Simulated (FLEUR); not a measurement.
**A series of single points on Ag**

System: Ag (1 atom in the cell).
Method: Kohn-Sham DFT of a periodic cell, LDA, all-electron, no spin polarisation (FLEUR MaX-R8.1 (later development tree)).

The 5 runs differ only in the geometry, by an even scaling of the cell at fixed fractional positions. The structure derives from an entry of the Crystallography Open Database.

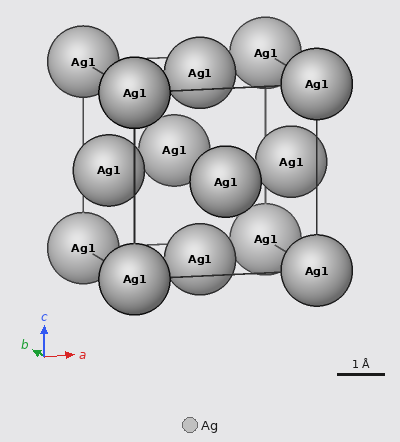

Figure 1. The structure of run 3 (spheres-only view of the cell 4 times as large as that of the calculation, set on its symmetry axes, seen slightly off an axis; atoms are numbered from 1 in the order of the input).

**Input of run 3**
```
<?xml version="1.0" encoding="UTF-8" standalone="no"?>
<fleurInput fleurInputVersion="0.39">
   <comment>
      Ag                                                                                                  
   </comment>
   <calculationSetup>
      <cutoffs Kmax="4.1" Gmax="12.7" GmaxXC="12.7" numbands="0"/>
      <scfLoop itmax="60" minDistance="0.00001" maxIterBroyd="15" imix="Anderson" alpha="0.05" precondParam="0.0" spinf="2.0" sdNocoIR="T"/>
      <coreElectrons ctail="T" frcor="F" kcrel="0" coretail_lmax="0"/>
      <xcFunctional name="vwn" relativisticCorrections="F"/>
      <magnetism jspins="1"/>
      <soc l_soc="F" theta="0.0" phi="0.0" spav="F"/>
      <expertModes spex="0" secvar="F"/>
      <geometryOptimization l_f="F" forcealpha="1.0" forcemix="BFGS" epsdisp="0.00001" epsforce="0.00001"/>
      <ldaU l_linMix="F" mixParam="0.05" spinf="1.0"/>
   </calculationSetup>
   <cell>
      <bzIntegration valenceElectrons="19.0" mode="hist" fermiSmearingEnergy="0.00183747">
         <kPointListSelection listName="default-1"/>
         <!-- k-points included here -->
         <xi:include xmlns:xi="http://www.w3.org/2001/XInclude" href="kpts.xml"> </xi:include>
      </bzIntegration>
      <!-- symmetry operations included here -->
      <xi:include xmlns:xi="http://www.w3.org/2001/XInclude" href="sym.xml"> </xi:include>
      <bulkLattice scale="1.0000000000">
         <bravaisMatrix>
            <row-1>    0.0000000000000000     3.8602380410266495     3.8602380410266495</row-1>
            <row-2>    3.8602380410266495     0.0000000000000000     3.8602380410266495</row-2>
            <row-3>    3.8602380410266495     3.8602380410266495     0.0000000000000000</row-3>
         </bravaisMatrix>
      </bulkLattice>
   </cell>
   <atomSpecies>
      <species name="Silver (Ag)" element="Ag" atomicNumber="47">
         <mtSphere radius="2.48" gridPoints="837" logIncrement="0.015"/>
         <atomicCutoffs lmax="10" lnonsphr="10"/>
         <electronConfig flipSpins="F">
            <coreConfig>(1s1/2) (2s1/2) (2p1/2) (2p3/2) (3s1/2) (3p1/2) (3p3/2) (3d3/2) (3d5/2)</coreConfig>
            <valenceConfig>(4s1/2) (4p1/2) (4p3/2) (5s1/2) (4d3/2) (4d5/2)</valenceConfig>
            <stateOccupation state="(5s1/2)" spinUp="0.500000" spinDown="0.500000"/>
         </electronConfig>
         <energyParameters s="5" p="5" d="4" f="4"/>
         <lo type="SCLO" l="0" n="4" eDeriv="0"/>
         <lo type="SCLO" l="1" n="4" eDeriv="0"/>
         <lo type="SCLO" l="1" n="4" eDeriv="1"/>
         <lo type="SCLO" l="2" n="4" eDeriv="2"/>
         <lo type="SCLO" l="3" n="4" eDeriv="2"/>
      </species>
   </atomSpecies>
   <atomGroups>
      <atomGroup species="Silver (Ag)">
         <relPos label="                   1">.0000000000 .0000000000 .0000000000</relPos>
         <force calculate="T" relaxXYZ="TTT"/>
      </atomGroup>
   </atomGroups>
   <output dos="F" band="F" slice="F">
      <checks vchk="F" cdinf="F"/>
      <bandDOS minEnergy="-.5*Htr" maxEnergy="0.5*Htr" sigma="0.015" storeEVData="T"/>
      <vacuumDOS vacdos="F" integ="F" star="F" nstars="0" locx1="0.0" locy1="0.0" locx2="0.0" locy2="0.0" nstm="0" tworkf="0.0"/>
      <unfoldingBand unfoldBand="F" supercellX="1" supercellY="1" supercellZ="1"/>
      <plotting iplot="0" polar="F">
         <plot TwoD="T" vec1="  1.0  0.0  0.0" vec2="  0.0  1.0  0.0" vec3="  0.0  0.0  1.0" zero="  0.0  0.0  0.0" file="plot"/>
      </plotting>
      <chargeDensitySlicing numkpt="0" minEigenval="0.0" maxEigenval="0.0" nnne="0" pallst="F"/>
      <specialOutput eonly="F"/>
      <moessbauerParams electricFieldGradient="T" isomerShift="T" coreHyperfine="T" valenceHyperfine="T"/>
      <magneticCircularDichroism mcd="F" energyLo="-10.0" energyUp="0.0"/>
   </output>
  <!-- We include the file relax.xml here to enable relaxations (see documentation) -->
  <xi:include xmlns:xi="http://www.w3.org/2001/XInclude" href="relax.xml"> <xi:fallback/> </xi:include>
</fleurInput>
```

Command:
```bash
inpgen -f crystal.txt -profile fastHighL; fleur_MPI
```

Run 4 has the same physical settings and fractional positions; its lattice vectors (Å) are:
```
   0.000000    2.069631    2.069631
   2.069631    0.000000    2.069631
   2.069631    2.069631    0.000000
```

**Results, with one run withheld**

| run | volume per atom (Å³) | free energy per atom, from the lowest run given (meV) |
| --- | --- | --- |
| 1 | 16.025 | 0.00 |
| 2 | 16.366 | 4.07 |
| 3 | 17.048 | 27.89 |
| 4 | 17.730 | ? |
| 5 | 18.071 | 92.37 |

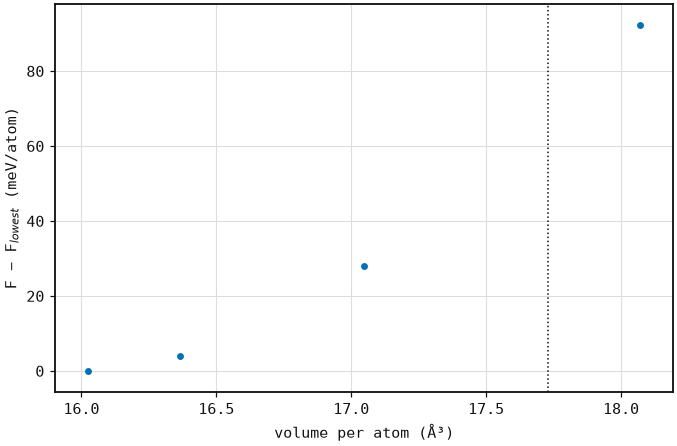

Figure 2. Free energy per atom of the runs given; the dotted line marks run 4.

Estimate the energy of run 4 from the others.

A quadratic polynomial in V^(−2/3) (the Birch–Murnaghan form), fitted to the 4 runs given, misses them by at most 0.24 meV per atom. With x = V^(−2/3) − 0.15216 Å⁻², it reads F = 19.033 − 6633.5 x + 5.6603e+05 x² (meV per atom). At run 4 it gives 67.45 meV per atom, and the run itself gives 67.80. The fit has no minimum inside this range.

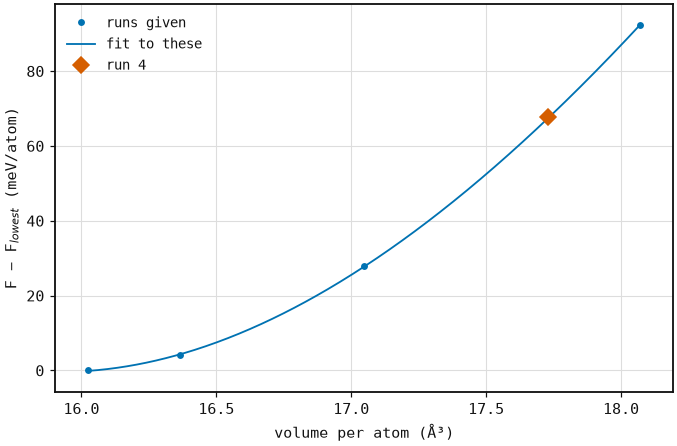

Figure 3. The fit and the withheld run.

**Output (run 4)**
```
Welcome to FLEUR        (www.flapw.de)
      MaX-Release 8.1          (www.max-centre.eu)

 ========== k-point set info ==========
 Selected k-point list: default-1
 k-point list type: mesh
 11 x 11 x 11
 Number of k points: 56

 ------------Calculation Setup---------------------------
 Number of MPI-tasks      :            1
 Number of PE/node        :            1
 Number of OMP-threads    :            1
 Most efficient MPI parallelization for:
           1           2           4           7           8          14          28          56
 Additional eigenvalue parallelization possible
 Number of basis functions:          185
 Approximate size of matrices (H+S) per k-point:         0.001 GB
 --------------------------------------------------------

 Iteration:     1   Distance:      11.68236448 me/bohr^3

 Iteration:     2   Distance:       9.87700742 me/bohr^3

 Iteration:     3   Distance:       3.63572556 me/bohr^3

 Iteration:     4   Distance:       2.59419878 me/bohr^3

 Iteration:     5   Distance:       1.51188402 me/bohr^3

 Iteration:     6   Distance:       0.20141083 me/bohr^3

 Iteration:     7   Distance:       0.16462611 me/bohr^3

 Iteration:     8   Distance:       0.00255976 me/bohr^3

 Iteration:     9   Distance:       0.00904394 me/bohr^3

 Iteration:    10   Distance:       0.00020290 me/bohr^3

 Iteration:    11   Distance:       0.00019591 me/bohr^3

 Iteration:    12   Distance:       0.00000375 me/bohr^3

 ********************************************************************
 Run finished successfully
 Stop message:
   all done
 ********************************************************************
```

Run times: 5 timed runs behind this (LDA equation of state) took 6.5 to 8.1 s of wall time each (median 7.3 s), on one thread of Intel Xeon 6975P-C (Granite Rapids). The hosts were shared with other jobs.
